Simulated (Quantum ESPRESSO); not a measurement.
# Projected density-of-states run of NaTiO2 (part 3 of 3)

The same run, continued: NaTiO2 (4 atoms in the cell); Kohn-Sham DFT of a periodic cell, PBEsol, DFT+U, GBRV 1.5 PBEsol, no spin polarisation (Quantum ESPRESSO 7.5); cutoff 612.26 eV, 8×8×8 k-mesh, fermi-dirac of 0.05 eV. The structure derives from a Materials Project entry.

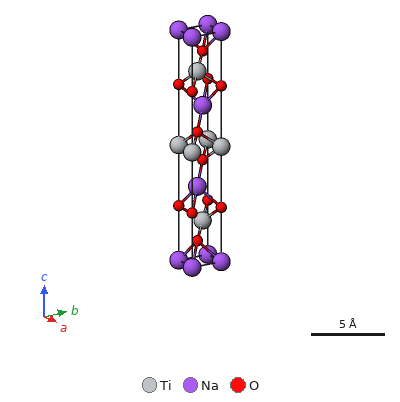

Figure 1. The structure as given in the input (ball-and-stick view of the cell 3 times as large as that of the calculation, set on its symmetry axes, seen slightly off an axis). An atom can appear more than once, as a periodic image.

The program's output, continued:
```
   -47.5351 -40.4107 -24.1134 -23.9806 -23.8282 -12.6759 -12.5980 -12.5058
    -7.5179  -7.3984   4.7209   5.1995   5.7968   6.2835   6.5630   6.8822
    12.7080  13.3812  13.4966  15.3540  15.5409  18.4396  19.5695  21.3594
    21.8657  22.9787  24.4938

          k = 0.8781-0.1014-0.1307 (  1474 PWs)   bands (ev):

   -47.5351 -40.4108 -24.1132 -23.9807 -23.8281 -12.6770 -12.5978 -12.5061
    -7.4989  -7.4165   4.9143   5.0799   5.7509   6.4987   6.4988   6.6342
    12.8408  13.4081  13.4486  15.3277  15.5055  19.0277  19.1311  20.8667
    22.7385  22.7530  24.2993

          k = 0.7025 0.4056-0.1634 (  1465 PWs)   bands (ev):

   -47.5403 -40.4130 -24.2067 -23.8389 -23.8301 -12.7313 -12.5155 -12.5096
    -7.7182  -7.3117   4.0183   5.2872   6.2926   6.3808   7.0169   7.1803
    11.6690  13.7053  13.9409  15.5688  15.6182  17.0806  19.3784  20.6375
    21.7974  23.6511  25.7068

          k = 0.7025 0.2028-0.1307 (  1468 PWs)   bands (ev):

   -47.5409 -40.4131 -24.1672 -23.8700 -23.8387 -12.7091 -12.5336 -12.5156
    -7.6407  -7.3900   4.3334   5.2885   6.1987   6.3414   6.7802   7.0166
    12.0929  13.4997  13.8575  15.3417  15.6114  17.5315  19.4693  20.8923
    21.8071  23.4080  25.4469

          k = 0.5269 0.3042-0.0980 (  1457 PWs)   bands (ev):

   -47.5499 -40.4167 -24.1391 -23.8556 -23.8159 -12.6953 -12.5322 -12.5021
    -7.7148  -7.4746   4.5057   5.3156   5.9851   6.3351   7.1633   7.2109
    11.9007  13.5373  13.8182  15.3858  15.5541  16.7608  19.5086  20.6599
    21.7598  23.5095  26.3634

          k = 0.0000 0.0000 0.1960 (  1450 PWs)   bands (ev):

   -47.6020 -40.4372 -23.9541 -23.7335 -23.7335 -12.6388 -12.4580 -12.4580
    -8.5908  -7.4587   4.4697   6.1623   6.1623   7.0243   7.9970   7.9970
    12.3789  12.3789  13.3692  14.2679  15.3795  15.3795  17.0612  19.1625
    25.3664  26.7285  26.7285

          k = 0.0000-0.2028 0.2287 (  1451 PWs)   bands (ev):

   -47.5934 -40.4337 -23.9375 -23.8045 -23.7476 -12.6229 -12.5003 -12.4656
    -8.4117  -7.4943   4.7215   5.6889   6.2216   7.2123   7.4511   7.7950
    12.3129  12.6246  13.4295  14.3257  15.3836  15.7665  17.5348  19.6375
    24.3006  25.9276  27.0626

          k = 0.0000 1.2167 0.0000 (  1459 PWs)   bands (ev):

   -47.5721 -40.4252 -23.9747 -23.8955 -23.7818 -12.6008 -12.5769 -12.4839
    -8.0533  -7.4975   4.8246   5.4328   6.1963   6.3218   7.4298   7.5625
    12.0753  13.1160  13.6079  14.2109  15.4382  17.1563  18.1290  20.9024
    22.7216  24.7404  26.1681

          k = 0.0000 1.0139 0.0327 (  1470 PWs)   bands (ev):

   -47.5499 -40.4167 -24.1392 -23.8555 -23.8159 -12.6943 -12.5340 -12.5021
    -7.7728  -7.4111   4.4440   5.1602   6.2073   6.3245   7.2241   7.2306
    11.8284  13.5378  13.7981  14.8708  15.5496  17.6937  19.0067  20.4126
    22.9380  23.9979  24.6318

          k = 0.0000 0.8112 0.0653 (  1455 PWs)   bands (ev):

   -47.5403 -40.4132 -24.2066 -23.8388 -23.8301 -12.7326 -12.5159 -12.5096
    -7.6950  -7.3351   4.1101   5.3076   6.2784   6.2921   6.9225   7.1822
    11.7599  13.7055  13.9391  15.4837  15.6111  17.5079  19.2436  20.1351
    22.2646  23.7440  25.2167

          k =-0.1756-0.1014 0.2614 (  1456 PWs)   bands (ev):

   -47.5934 -40.4337 -23.9374 -23.8045 -23.7476 -12.6258 -12.4999 -12.4656
    -8.3776  -7.5302   4.8392   5.6304   6.2366   7.0947   7.4654   7.7754
    12.3140  12.6145  13.4130  14.6007  15.3987  15.5936  17.5074  19.6362
    24.0018  26.1701  26.8720

          k =-0.1756 1.3181 0.0327 (  1457 PWs)   bands (ev):

   -47.5784 -40.4277 -23.9163 -23.9094 -23.7793 -12.5944 -12.5650 -12.4829
    -8.1125  -7.5456   4.9839   5.3651   6.1939   6.6584   7.3413   7.5274
    12.3762  12.7129  13.5805  14.3822  15.2811  16.7362  18.0589  20.7088
    22.7687  25.1176  26.2219

          k =-0.1756 1.1153 0.0653 (  1451 PWs)   bands (ev):

   -47.5567 -40.4191 -24.0650 -23.8706 -23.8293 -12.6508 -12.5498 -12.5103
    -7.7891  -7.5050   4.7776   5.1672   6.1814   6.3400   6.9258   7.4542
    12.2223  13.0235  13.8186  14.6919  15.3290  17.6339  18.9789  21.0478
    22.3785  24.3341  24.7249

          k =-0.1756 0.9126 0.0980 (  1465 PWs)   bands (ev):

   -47.5409 -40.4131 -24.1673 -23.8701 -23.8387 -12.7087 -12.5334 -12.5162
    -7.6599  -7.3688   4.3430   5.1771   6.1824   6.4300   6.7715   7.0958
    12.0529  13.4683  13.8528  15.3681  15.4412  17.8021  19.6291  20.2861
    22.5036  23.5246  24.8029

          k = 1.0537 0.6084-0.1960 (  1460 PWs)   bands (ev):

   -47.5721 -40.4252 -23.9748 -23.8955 -23.7818 -12.6025 -12.5763 -12.4839
    -7.9941  -7.5602   4.9287   5.2945   6.3063   6.3405   7.4061   7.4752
    12.0476  13.1077  13.5405  14.4963  15.4550  16.6779  18.4942  21.2276
    21.9646  24.7770  26.2153

          k = 1.0537 0.4056-0.1634 (  1451 PWs)   bands (ev):

   -47.5567 -40.4191 -24.0651 -23.8706 -23.8293 -12.6505 -12.5499 -12.5103
    -7.7684  -7.5268   4.7644   5.1532   6.1901   6.4009   6.9021   7.4465
    12.2073  13.0048  13.8108  14.7967  15.3058  17.4225  19.1891  21.0820
    22.1765  24.1670  24.9561

          k = 1.0537 0.2028-0.1307 (  1468 PWs)   bands (ev):

   -47.5414 -40.4131 -24.1127 -23.9252 -23.8387 -12.6763 -12.5662 -12.5166
    -7.5223  -7.5070   4.8681   4.9383   6.0696   6.3246   6.4870   7.1928
    12.7615  12.7929  13.8319  15.3083  15.3108  18.0334  20.1666  20.4557
    21.9600  24.1380  24.1654

          k = 0.8781 0.5070-0.1307 (  1465 PWs)   bands (ev):

   -47.5499 -40.4166 -24.1392 -23.8556 -23.8159 -12.6933 -12.5341 -12.5021
    -7.7671  -7.4181   4.3670   5.1568   6.3219   6.3297   7.2169   7.2514
    11.7623  13.5360  13.7763  14.9836  15.5581  17.2722  19.3653  20.5095
    22.6688  23.6616  25.1351

          k = 0.0000-0.0000 0.2940 (  1432 PWs)   bands (ev):

   -47.6022 -40.4373 -23.9539 -23.7335 -23.7335 -12.6482 -12.4580 -12.4580
    -8.4993  -7.5535   4.7862   6.1780   6.1780   6.5562   7.9707   7.9707
    12.3831  12.3831  13.3604  14.9668  15.3963  15.3963  16.5634  18.9729
    25.3346  26.5539  26.5539

          k = 0.0000 1.4195 0.0653 (  1446 PWs)   bands (ev):

   -47.5935 -40.4338 -23.9373 -23.8045 -23.7476 -12.6293 -12.4998 -12.4656
    -8.3404  -7.5680   4.9990   5.5170   6.2362   7.1322   7.3380   7.7735
    12.3062  12.6234  13.4312  14.4663  15.3982  16.2778  16.9202  19.6522
    24.1027  26.1536  26.8904

          k = 0.0000 1.2167 0.0980 (  1452 PWs)   bands (ev):

   -47.5721 -40.4252 -23.9748 -23.8955 -23.7818 -12.6012 -12.5780 -12.4839
    -8.0106  -7.5420   4.8541   5.3636   6.3134   6.3334   7.4148   7.4843
    12.0413  13.1118  13.5782  14.2911  15.4492  17.1852  18.0468  21.2328
    22.2167  25.1621  25.6332

          k = 1.2293 0.7098-0.1634 (  1444 PWs)   bands (ev):

   -47.5935 -40.4338 -23.9373 -23.8045 -23.7476 -12.6305 -12.4997 -12.4656
    -8.3240  -7.5852   5.0955   5.4444   6.2425   7.0733   7.3554   7.7652
    12.3078  12.6192  13.4231  14.5662  15.4045  16.2142  16.9114  19.6563
    23.9854  26.2770  26.8281

          k = 1.2293 0.5070-0.1307 (  1456 PWs)   bands (ev):

   -47.5785 -40.4277 -23.9163 -23.9094 -23.7793 -12.5960 -12.5648 -12.4829
    -8.0873  -7.5713   5.0303   5.3189   6.2123   6.7028   7.3316   7.4641
    12.3652  12.7056  13.5890  14.3456  15.2937  17.0839  17.6909  20.8528
    22.6406  25.5956  25.6078

          k = 0.0000 0.0000-0.3921 (  1426 PWs)   bands (ev):

   -47.6023 -40.4373 -23.9538 -23.7335 -23.7335 -12.6521 -12.4580 -12.4580
    -8.4558  -7.5983   4.9713   6.1846   6.1846   6.3125   7.9597   7.9597
    12.3849  12.3849  13.3546  15.4033  15.4033  15.5270  16.0712  18.9122
    25.3256  26.4935  26.4935

     the Fermi energy is    12.2620 ev

!    total energy              =    -278.83495669 Ry
     estimated scf accuracy    <          7.3E-10 Ry
     smearing contrib. (-TS)   =      -0.00184964 Ry
     internal energy E=F+TS    =    -278.83310705 Ry

     The total energy is F=E-TS. E is the sum of the following terms:
     one-electron contribution =    -114.84039739 Ry
     hartree contribution      =      73.03418607 Ry
     xc contribution           =     -46.58703670 Ry
     ewald contribution        =    -190.80328428 Ry
     Hubbard energy            =       0.36342525 Ry

     convergence has been achieved in  15 iterations

     negative rho (up, down):  7.958E-04 0.000E+00

     Forces acting on atoms (cartesian axes, Ry/au):

     atom    1 type  1   force =    -0.00000000   -0.00000000    0.00000000
     atom    2 type  2   force =     0.00000000    0.00000000    0.00000000
     atom    3 type  3   force =    -0.00000000   -0.00000000    0.00529829
     atom    4 type  3   force =     0.00000000    0.00000000   -0.00529829

     Total force =     0.007493     Total SCF correction =     0.000038

     Computing stress (Cartesian axis) and pressure

     negative rho (up, down):  7.958E-04 0.000E+00
          total   stress  (Ry/bohr**3)                   (kbar)     P=       13.78
  -0.00000770  -0.00000000  -0.00000000           -1.13       -0.00       -0.00
   0.00000000  -0.00000770  -0.00000000            0.00       -1.13       -0.00
   0.00000000   0.00000000   0.00029650            0.00        0.00       43.62

=------------------------------------------------------------------------------=
   JOB DONE.
=------------------------------------------------------------------------------=
```

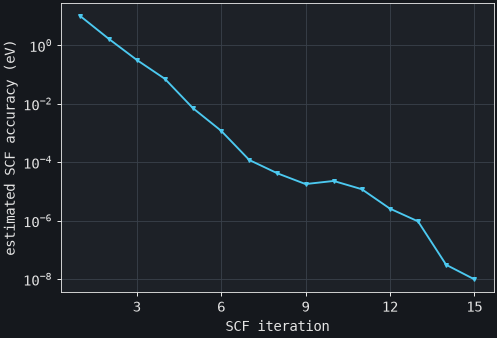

Figure 2. Convergence of the self-consistent field: estimated SCF accuracy against the iteration. The field takes 15 iterations in all.

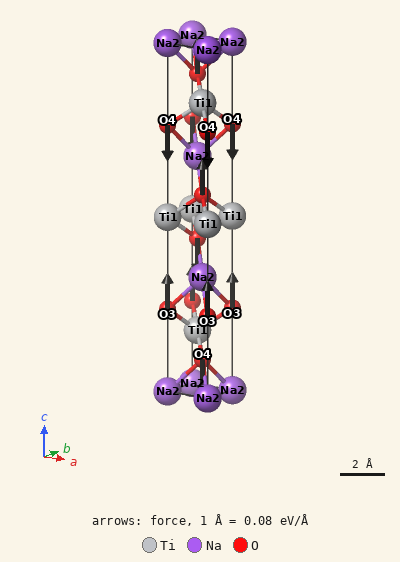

Figure 3. Forces on the atoms as black arrows (ball-and-stick view of the cell 3 times as large as that of the calculation, set on its symmetry axes, seen slightly off an axis; atoms are numbered from 1 in the order of the input). The largest act on O3, O4 (0.14 eV/Å). The geometry is not a stationary point of this energy.

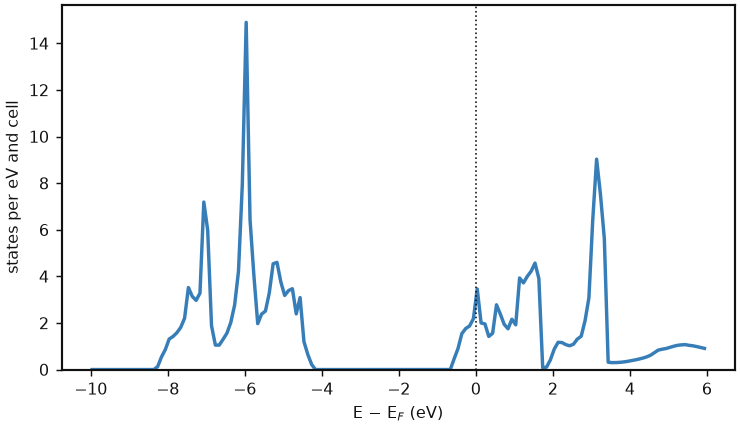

Figure 4. Density of states from the levels on the mesh of the run, whose fine structure reflects that mesh, with energies from the Fermi level of the run. At the top of the window the curve may fall because the computed bands end.

The run was set up as follows.

Input:
```
&CONTROL
  calculation = 'scf'
  prefix = 'pwscf'
  outdir = './tmp'
  pseudo_dir = './pseudo'
  tprnfor = .true.
  tstress = .true.
  disk_io = 'low'
/
&SYSTEM
  ibrav = 0
  celldm(1) = 8
  nat = 4
  ntyp = 3
  ecutwfc = 45
  ecutrho = 360
  nbnd = 27
  occupations = 'smearing'
  smearing = 'fd'
  degauss = 0.00367493
/
&ELECTRONS
  conv_thr = 8d-10
  electron_maxstep = 120
  mixing_beta = 0.3
/
ATOMIC_SPECIES
Ti    47.8670 ti_pbesol_v1.4.uspp.F.UPF
Na    22.9898 na_pbesol_v1.5.uspp.F.UPF
O     15.9990 o_pbesol_v1.2.uspp.F.UPF
CELL_PARAMETERS alat
  0.3558806527754   0.2054677906754   1.2753396637647
 -0.3558806527754   0.2054677906754   1.2753396637647
  0.0000000000000  -0.4109355813508   1.2753396637647
ATOMIC_POSITIONS crystal
Ti     0.5000000000    0.5000000000    0.5000000000
Na     0.0000000000    0.0000000000    0.0000000000
O      0.2361963900    0.2361963900    0.2361963900
O      0.7638036100    0.7638036100    0.7638036100
K_POINTS automatic
8 8 8 0 0 0
HUBBARD {ortho-atomic}
U Ti-3d 6.0
```

File nscf.in:
```
&CONTROL
  calculation = 'nscf'
  prefix = 'pwscf'
  outdir = './tmp'
  pseudo_dir = './pseudo'
  disk_io = 'low'
/
&SYSTEM
  ibrav = 0
  celldm(1) = 8
  nat = 4
  ntyp = 3
  ecutwfc = 45
  ecutrho = 360
  nbnd = 27
  occupations = 'tetrahedra_opt'
/
&ELECTRONS
  conv_thr = 1d-08
  electron_maxstep = 120
  mixing_beta = 0.3
  startingwfc = 'random'
/
ATOMIC_SPECIES
Ti    47.8670 ti_pbesol_v1.4.uspp.F.UPF
Na    22.9898 na_pbesol_v1.5.uspp.F.UPF
O     15.9990 o_pbesol_v1.2.uspp.F.UPF
CELL_PARAMETERS alat
  0.3558806527754   0.2054677906754   1.2753396637647
 -0.3558806527754   0.2054677906754   1.2753396637647
  0.0000000000000  -0.4109355813508   1.2753396637647
ATOMIC_POSITIONS crystal
Ti     0.5000000000    0.5000000000    0.5000000000
Na     0.0000000000    0.0000000000    0.0000000000
O      0.2361963900    0.2361963900    0.2361963900
O      0.7638036100    0.7638036100    0.7638036100
K_POINTS automatic
12 12 12 0 0 0
HUBBARD {ortho-atomic}
U Ti-3d 6.0
```

File projwfc.in:
```
&PROJWFC
  prefix = 'pwscf'
  outdir = './tmp'
  filpdos = 'p'
  Emin = -3
  Emax = 22
  DeltaE = 0.05
/
```

Command:
```bash
OMP_NUM_THREADS=1 mpirun -n 2 pw.x -nk 2 -in pw.in > pw.out
OMP_NUM_THREADS=1 mpirun -n 2 pw.x -nk 2 -in nscf.in > nscf.out
OMP_NUM_THREADS=1 mpirun -n 1 projwfc.x -in projwfc.in > projwfc.out
```

Summary:

```csv
quantity,value
outcome,converged
space group (tolerance 0.01 Å),R-3m (166)
electrons treated,33
free energy,−3793.7429 eV
Fermi energy,12.262 eV
gap on the k-point mesh,none (metallic)
pressure,1.38 GPa
largest force (length of the vector),0.136 eV/Å
hardware,"2 threads of Arm Neoverse V2, 24 GiB of memory available, shared host"
wall time,2.9 min (CPU time 5.7 min)
peak memory,0.34 GiB
```

Notes:

Notes on the run: negative rho. The cell holds an odd number of electrons but the run has no spin polarisation.
